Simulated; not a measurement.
## Energy of TiAl3 along a strain of the cell

System: TiAl3 (Immm, 4 atoms in the cell).
Method: DFT PBE, scalar-relativistic, plane waves, PAW, no spin polarisation.

The 5 runs differ only in the geometry, by a strain of the cell at fixed fractional positions. Against run 3, the strain is εyy = η. The structure derives from a Materials Project entry.

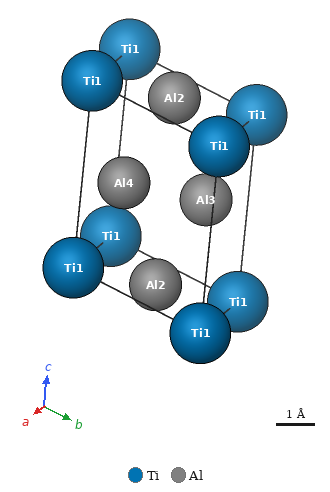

Figure 1. The structure of run 3 (spheres-only view of the reduced cell, seen slightly off an axis; atoms are numbered from 1 in the order of the input). An atom can appear more than once, as a periodic image.

### Input of run 3
```yaml
crystal:
  lattice:
    - [-1.9226734292, 1.9419001635, 4.3114047966]
    - [1.9226734292, -1.9419001635, 4.3114047966]
    - [1.9226734292, 1.9419001635, -4.3114047966]
  atoms:
    - { symbol: Ti, position: [0.0, 0.0, 0.0] }
    - { symbol: Al, position: [0.5, 0.5, 0.0] }
    - { symbol: Al, position: [0.75, 0.25, 0.5] }
    - { symbol: Al, position: [0.25, 0.75, 0.5] }
basis:
  ecutwfc: 420
kpoints:
  mp_grid: { grid: [18, 18, 18] }
hamiltonian:
  xc: pbe
scf:
  occupations: { method: gaussian, width: 0.15 }
output:
  forces: true
  stress: true
  eigenvalues: true
```

Command:
```bash
dft run input.yaml --threads 1 --pin off --max-ram 2560MiB --backend cpu --events-out ev --progress --plain --runs-dir out
```

Run 4 differs from it as follows:
```diff
-    - [-1.9226734292, 1.9419001635, 4.3114047966]
-    - [1.9226734292, -1.9419001635, 4.3114047966]
-    - [1.9226734292, 1.9419001635, -4.3114047966]
+    - [-1.9226734292, 1.9803536321, 4.3114047966]
+    - [1.9226734292, -1.9803536321, 4.3114047966]
+    - [1.9226734292, 1.9803536321, -4.3114047966]
```

### Results, with one run withheld

| run | strain parameter η (%) | free energy per atom, from the lowest run given (meV) | pressure (GPa) |
| --- | --- | --- | --- |
| 1 | −4.9505 | 15.33 | 4.81 |
| 2 | −2.9703 | 3.09 | 2.28 |
| 3 | 0.0000 | 0.00 | −1.04 |
| 4 | 1.9802 | ? | ? |
| 5 | 2.9703 | 13.54 | −3.83 |

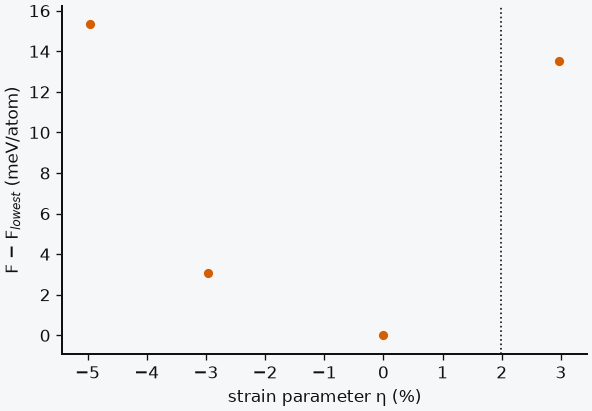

Figure 2. Free energy per atom of the runs given; the dotted line marks run 4.

What should run 4 give?

A quadratic polynomial in the coordinate, fitted to the 4 runs given, misses them by at most 0.22 meV per atom. With x = η + 1.2376, it reads F = −0.82164 − 0.69063 x + 0.97836 x² (meV per atom). At run 4 it gives 7.09 meV per atom, and the run itself gives 7.30. The fit has its minimum at η = −0.8846 %.

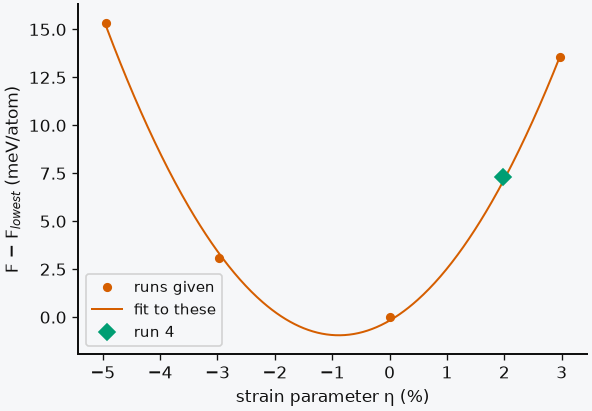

Figure 3. The fit and the withheld run.

### Output, shortened to warnings, some set-up lines, iterations and results (run 4)
```
Basis set: ecut = 420 eV, 1319 PW (Γ), exchange–correlation on 72×72×72 points (8 copies of the dense FFT grid, shifted against one another)
Symmetry: 8 space group operations
k-points: 865 of 5832
Initial density: superposition of atomic densities (neutral atoms: chi_scale 0, normalization atom), corrected by the library's trained network
[...]
SCF iter   1: F=—  HF=-4113.739873 eV  |F-HF|=—  |Δ(HF+E_count)|=         —  Δρ=3.32e-3  dr2=9.95e-3  ethr=1.77e-3  ⟨swp⟩=5.3  Hψ=73727  notcnv=0
SCF iter   2: F=—  HF=-4113.738698 eV  |F-HF|=—  |Δ(HF+E_count)|=   1.18e-3  Δρ=1.62e-3  dr2=2.21e-3  ethr=4.74e-5  ⟨swp⟩=1.0  Hψ=19895  notcnv=0
SCF iter   3: F=—  HF=-4113.738462 eV  |F-HF|=—  |Δ(HF+E_count)|=   2.36e-4  Δρ=3.18e-4  dr2=6.89e-5  ethr=1.05e-5  ⟨swp⟩=2.0  Hψ=15016  notcnv=0
SCF iter   4: F=—  HF=-4113.738470 eV  |F-HF|=—  |Δ(HF+E_count)|=   8.28e-6  Δρ=4.14e-5  dr2=1.35e-6  ethr=3.28e-7  ⟨swp⟩=2.4  Hψ=18650  notcnv=0
SCF iter   5: F=-4113.738470 eV  HF=-4113.738470 eV  |F-HF|=7.40e-9  |Δ(HF+E_count)|=   1.96e-7  Δρ=9.19e-6  dr2=4.21e-8  ethr=6.45e-9  ⟨swp⟩=2.2  Hψ=18669  notcnv=0
SCF iter   6: F=-4113.738470 eV  HF=-4113.738470 eV  |F-HF|=1.85e-9  |Δ(HF+E_count)|=   1.38e-9  Δρ=1.94e-6  dr2=2.99e-9  ethr=2.00e-10  ⟨swp⟩=2.0  Hψ=39499  notcnv=0
SCF 1 converged in 6 iterations: F = -4113.738470 eV  dr2 = 2.99e-9
SCF converged after 6 iterations
Free energy (F): -4113.738470 eV
Harris-Foulkes:  -4113.738470 eV  (|F-HF|=1.85e-9)
Internal energy: -4113.717377 eV  (E = F + TS)
E sigma→0 (E₀):  -4113.727923 eV
Entropy (-TS):   -0.021093 eV (-5.273 meV/atom)
Fermi energy:    9.166709 eV
--- Per-component energies (eV) ---
  E_band       = -161.498793
  E_kinetic    = 340.953381
  E_local      = -1209.632342  (includes V_loc(G=0)·N_el)
  E_nonlocal   = 39.833799
  E_hartree    = 529.632256
  E_xc         = -216.976437
  E_vxc        = -209.236371  (∫ρ·V_xc dr)
  E_paw        = -2450.321888  (= ΣΔE_a)
  E_vpaw       = -182.679935  (= ΣTr[D̂ρ^β])
  E_aug_tail   = 0.000118  (compensation charges beyond the density's cutoff)
  E_ewald      = -1147.206263
  E_smearing   = -0.021093  (= −TS)
  E_closure    = 0.000000  (closes the sum)
  Σ components = -4113.738470   (vs F -4113.738470, Δ=0.00e0)
--- Forces (eV/Å), atoms counted from 1 ---
  atom   1  Ti    -0.00000000     0.00000000    -0.00000000
  atom   2  Al     0.00000000     0.00000000     0.00000000
  atom   3  Al     0.00000000     0.00000000     0.01558900
  atom   4  Al    -0.00000000     0.00000000    -0.01558900
  max |Σ_I F_I| component: 3.47e-18 eV/Å
--- Stress (GPa, compression-positive) ---
       -2.212899       0.000000       0.000000
        0.000000      -5.427841      -0.000000
        0.000000      -0.000000      -1.237753
  P = ⅓ Tr σ = -2.9595 GPa (-29.595 kbar)
```

Cost: 5 timed runs behind this (PBE single point; inputs of 4 atoms) needed 78 s to 1.8 min of wall time each (median 80 s), on one thread of Intel Xeon at 2.5 GHz (Skylake/Cascade Lake). The hosts were shared, and the program was a development build.
